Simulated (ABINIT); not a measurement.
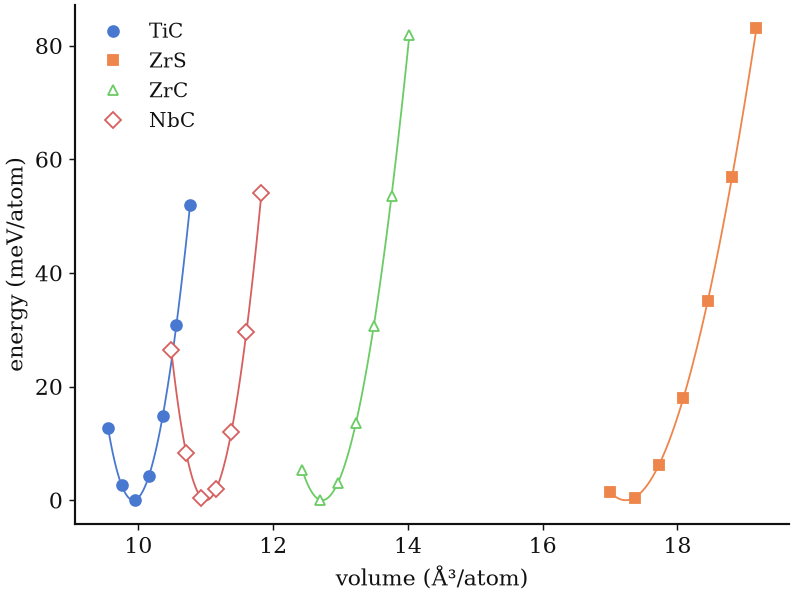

The plot gives the computed energy against volume, with one curve for each compound, for NbC, TiC, ZrC and ZrS (all in space group Fm-3m (No. 225)).

Computed with ABINIT 10.8.3: plane-wave DFT, no spin polarisation; energies at scaled volumes of the given cell, shape and fractions fixed, counted from the fit's minimum, third-order Birch-Murnaghan fit. Level: PBEsol.

occupations Fermi–Dirac; smearing width 0.05 eV; potentials JTH PAW PBE v2.0.

Settings that differ: TiC: wave cutoff 680 eV, k mesh 11×11×11; ZrS: wave cutoff 544 eV, k mesh 9×9×9; ZrC: wave cutoff 408 eV, k mesh 10×10×10; NbC: wave cutoff 707 eV, k mesh 10×10×10.

Order the curves by fitted equilibrium volume, smallest first.

Answer. TiC 9.927, NbC 11.006, ZrC 12.729, ZrS 17.231 Å³/atom.

Order the curves by fitted bulk modulus, smallest first.

Answer. ZrS 147.5, ZrC 237.3, TiC 267.4, NbC 320.6 GPa.

Limits of the calculation: pressures at fixed basis lie under the slope of the energies; the cutoff is too low for a sound stress, which is left out (ZrC).

Timing: 4 timed runs behind this (PBEsol equation of state; inputs of 2 atoms) needed 70 s to 2.7 min of wall time each, on one thread of Arm Neoverse V1 or Arm Neoverse V2. Launch command: `abinit run.abi > log 2>&1`. The hosts were shared with other jobs, which can slow a run.
